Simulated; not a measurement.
Structure data:

Space group R-3m:H (No. 166). a = 2.369 Å, b = 2.369 Å, c = 14.868 Å, α = 90.00°, β = 90.00°, γ = 120.00°
```
atom  site  symmetry       x       y       z
   C    6c        3m  0.6667  0.3333  0.2527
   C    6c        3m  0.0000  0.0000  0.2519
```

**Summarise the structure in words.**

The element is carbon. The space group is R-3m (No. 166); the lattice is rhombohedral (trigonal R). The cell holds twelve atoms. Around each C lie three C in a trigonal planar arrangement at 1.37 Å. The contacts within bonding distance build C layers parallel to (001).

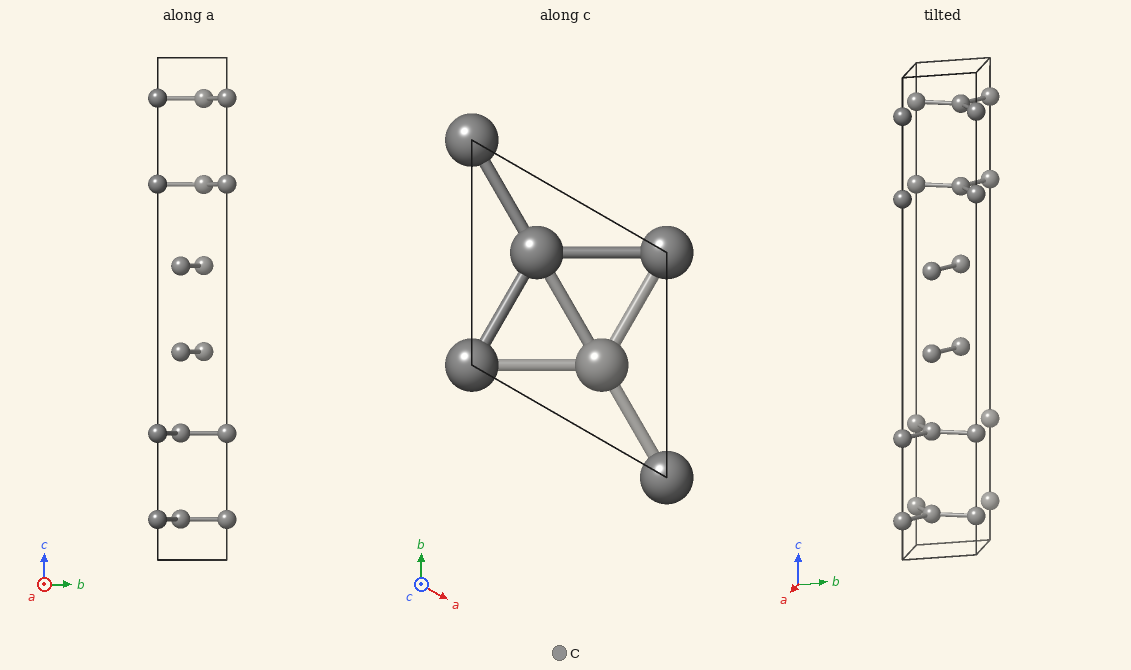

Structure drawing (ball-and-stick), viewed along the a axis, along the c axis and slightly off an axis. Atoms at the boundary of the conventional unit cell (the box) are drawn once for each face, edge or corner they touch. Colours: carbon grey.

Provenance: a structure listed in the Materials Project. It was relaxed with the program, DFT LDA, scalar-relativistic, plane waves, PAW under a constraint or pressure on the cell, so some stress remains.

At this level of theory the cell isn't at rest (compressed, at 60 GPa), so its distances can differ from those at equilibrium, the more so the softer the solid.

The run behind this (4 atoms in its input) needed 4.5 min (wall time) on one thread of Intel Xeon Platinum 8375C (Ice Lake), with a peak memory of 0.74 GiB. Launch command: `dft run input.yaml --threads 1 --pin off --max-ram 2560MiB --backend cpu --events-out ev --progress --plain --runs-dir out`. The host was shared with other jobs. The program was a development build.
